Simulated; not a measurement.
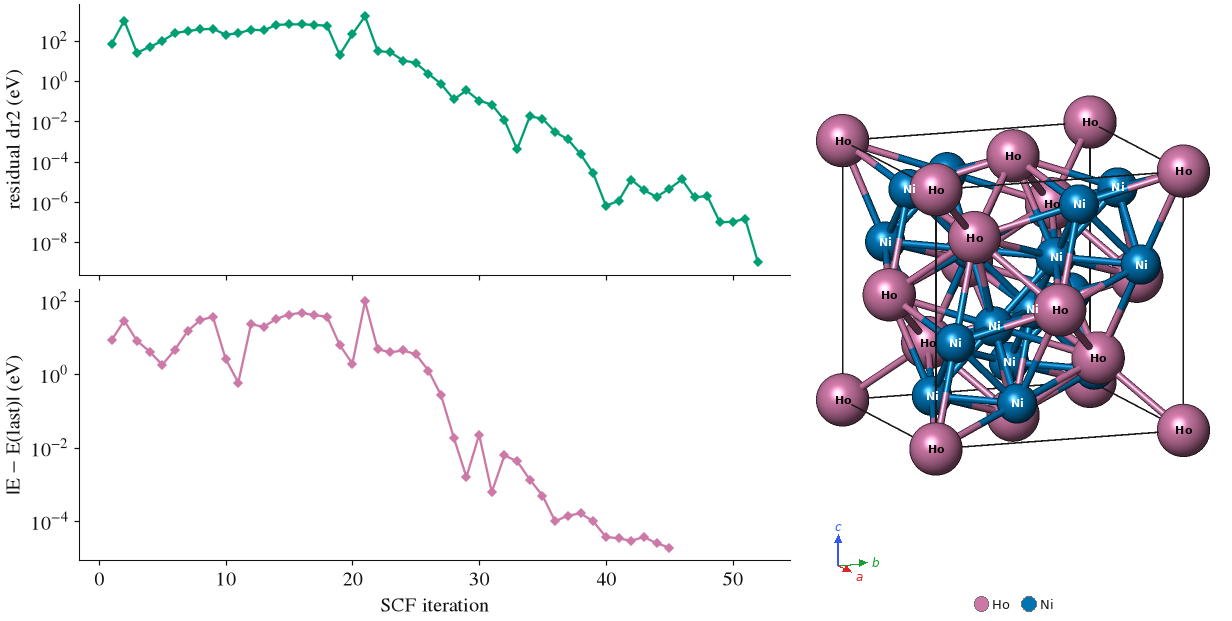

Beside the plot: the structure in its conventional cell.

The plot shows the SCF iterations of a calculation: density residual dr2, distance of the Harris–Foulkes energy from its last value. Energy differences below 3 × 10⁻⁶ eV aren't drawn. dr2 is the charge part; the magnetisation has a residual of its own.

- system: HoNi2 (Fd-3m, 6 atoms in the cell)
- method: DFT, r2SCAN, PAW, plane waves, scalar-relativistic; cutoff 500 eV, 4×4×4 k-mesh, Fermi–Dirac smearing of 0.1 eV, collinear spins
Setting under test: parallel moments scaled by 0.1, no search for lower states.

Was self-consistency reached?

Answer. Converged, in 52 iterations. The residual falls unevenly and jumps up by a factor of two or more 10 times on the way down, most sharply at step 34 (by a factor of about 40). The program keeps the magnetisation out of the quasi-Newton mixer until iteration 20 and then restarts the mixer with it. The state reached needn't be the lowest one.

Timing: the run behind this (6 atoms in its input) needed 49 s of wall time on 2 threads (processor not recorded). The program was a development build.
